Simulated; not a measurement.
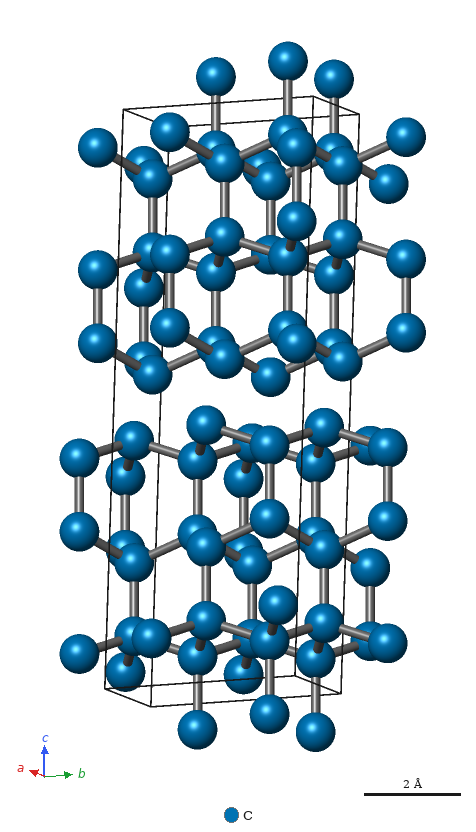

View from a general direction, drawn as a ball-and-stick model. The edges of the conventional unit cell are marked. Atoms outside the box are added where they are bonded to one inside. Cell: a = 2.503 Å, b = 4.336 Å, c = 12.547 Å, α = 90.00°, β = 94.58°, γ = 90.00°.

The element is carbon. It takes space group C2 (No. 5) on a base-centred monoclinic lattice. The cell holds 24 atoms. As the bonds are drawn, the neighbour counts come to C 3 to 4 (mean 3.8). The contacts within bonding distance build C layers parallel to (001).

The structure comes from an entry, possibly a prediction, of the Crystallography Open Database. The cell was then strained or its atoms displaced on purpose. A calculation with the program used it as input.

At this level of theory the run's own cell isn't at rest (forces up to 5.2 eV/Å), so its distances can differ from those at equilibrium, the more so the softer the solid.

Timing: a run of the r2SCAN single point behind this (12 atoms in its input) took 11 s of wall time on 2 threads of AMD EPYC 7R43 (Zen 3), with a peak memory of 0.56 GiB. The host was shared, so the time is rough. The program was a development build.
